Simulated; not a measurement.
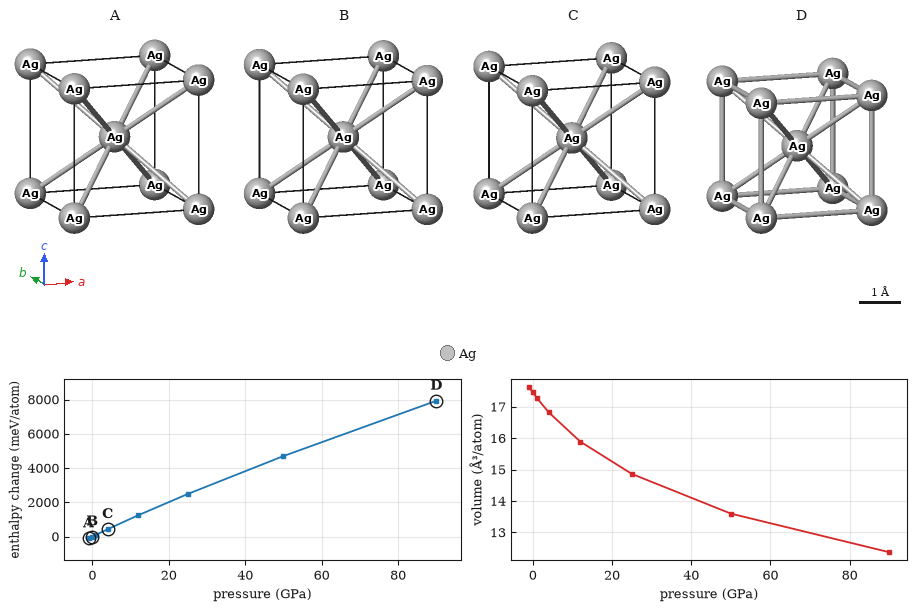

Members of a series of calculations on crystalline Ag (set up in Im-3m), marked on the first curve. Style: ball-and-stick. Shown: the conventional cell (2 times the calculation's cell), slightly off an axis. Lengths and directions refer to the drawn axes.

These are results of DFT r2SCAN, scalar-relativistic, plane waves, PAW, not measurements. Set-up: plane-wave cutoff 500 eV; occupations gaussian; smearing width 0.1 eV; no spin polarisation. The k-mesh is chosen for each cell (18×18×18, 20×20×20).

> How does the crystal respond to pressure?

The structure is relaxed at several pressures. A (pressure −1.0 GPa): enthalpy change −110 meV/atom, volume 17.63 Å³ per atom. B (pressure 0.0 GPa): enthalpy change 0.0 meV/atom, volume 17.46 Å³ per atom. C (pressure 4.0 GPa): enthalpy change 428 meV/atom, volume 16.83 Å³ per atom. D (pressure 90.0 GPa): enthalpy change 7926 meV/atom, volume 12.37 Å³ per atom. The rest compares A with D. Cell: a = b = c 3.279 → 2.914 Å (−11.1 %). Volume −29.8 %. Among the bonded contacts that change: Ag–Ag 3.279 → 2.914 Å, Ag–Ag 2.840 → 2.524 Å.

Run times: 8 of the runs behind this took 7.8 to 25 s of wall time each (median 14 s), on one thread of Intel Xeon Platinum 8488C (Sapphire Rapids). For example: r2SCAN cell relaxation, 25 s. The hosts were shared with other jobs. The program was a development build.
